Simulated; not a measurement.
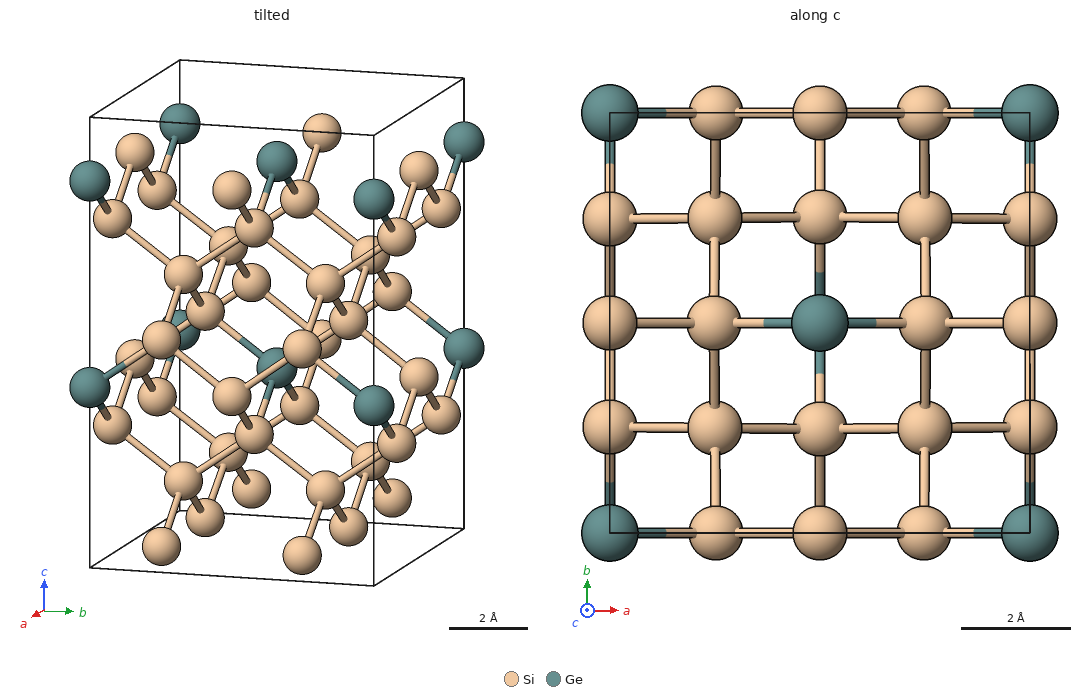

Drawn in the ball-and-stick manner and seen slightly off an axis and along the c axis. The parallelepiped is the conventional unit cell. Cell: a = 7.733 Å, b = 7.733 Å, c = 11.936 Å, α = 90.00°, β = 90.00°, γ = 90.00°.

The solid is Si7Ge. The structure has Cmm2 (No. 35) symmetry and a base-centred orthorhombic lattice. It has 32 atoms to the cell (28 Si, 4 Ge). Ge takes two kinds of site: 2a with two Si in a bent arrangement at about 2.4 Å; 2a with four Si in a tetrahedral arrangement at about 2.4 Å. With all contacts inside bonding distance counted, the coordination numbers are Si 2 to 4 (mean 3.6). The contacts within bonding distance build Si7Ge layers parallel to (001).

The cell started as a structure listed in the Materials Project. The crystal was then opened or pressed together across a cut. It was run through an electronic-structure code as a DFT input.

At this level of theory the run's own cell isn't at rest (forces up to 1.9 eV/Å), so its distances can differ from those at equilibrium, the more so the softer the solid.

Run time: the r2SCAN single point behind this (16 atoms in its input) took 32 s of wall time on 2 threads of Intel Xeon 6975P-C (Granite Rapids), with a peak memory of 1.4 GiB. The host was shared, so the time is rough. The program was a development build.
